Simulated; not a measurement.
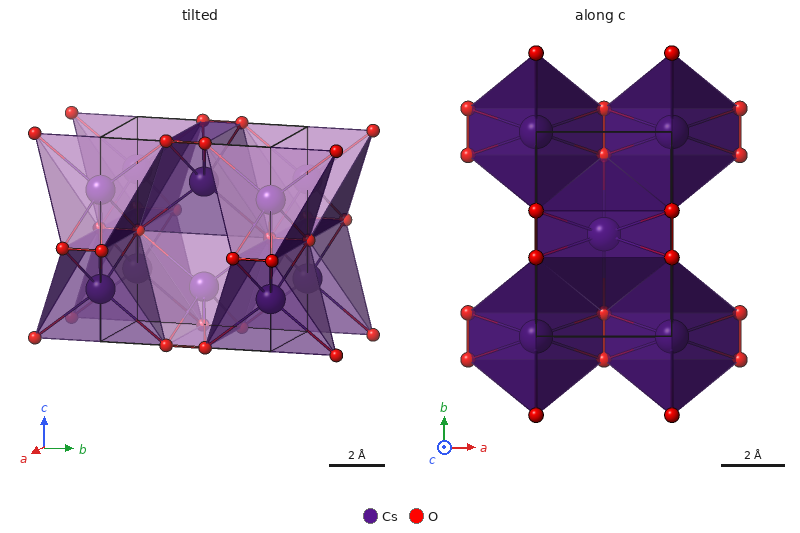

Drawn in the polyhedral manner and seen slightly off an axis and along the c axis. The conventional unit cell is drawn as a box. A few atoms beyond the faces are included. Cell: a = 4.38 Å, b = 6.59 Å, c = 7.64 Å, α = 90.00°, β = 90.00°, γ = 90.00°.

The structure comes from a structure as deposited in the Crystallography Open Database. Earlier steps of the study, as a rule a relaxation of our own, may have changed the cell and positions, so they can lie some per cent off the listed ones. It went into a calculation with the program.

**Describe the arrangement of the atoms.**

The stoichiometry is CsO. The structure has Immm (No. 71) symmetry and a body-centred orthorhombic lattice. The cell has 8 atoms, namely 4 Cs, 4 O. Coordination numbers (contacts within bonding distance): Cs 6 and O 7.

Method: DFT PBE, scalar-relativistic, plane waves, PAW; cutoff 420 eV, k-points about 0.17 Å⁻¹ apart, Gaussian smearing of 0.05 eV, no spin polarisation.

**Is the electronic structure metallic or gapped?**

A semiconductor at this level, with a gap of 1.68 eV, indirect.

**What charge does Bader's analysis assign to each element?**

Cs +0.79 e; O -0.79 e.

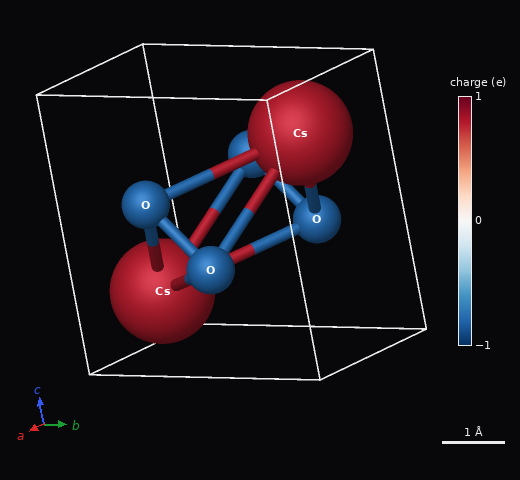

The atoms coloured by those charges. The run's cell of 4 atoms is drawn in a reduced setting, so axes and origin can differ from the first picture.

**Is this an equilibrium geometry for the method given?**

Yes. All forces vanish to within 0.01 eV/Å. The pressure is 0.0 GPa, close to zero.

Time and hardware: the PBE single point behind this (4 atoms in its input) took 60 s on 2 threads of Arm Neoverse V2, with a peak memory of 1.1 GiB. Launch command: `dft run input.yaml --threads 2 --pin off --max-ram 2662MiB --backend cpu --events-out ev --progress --plain --runs-dir out`. The host was shared, and the program was a development build.
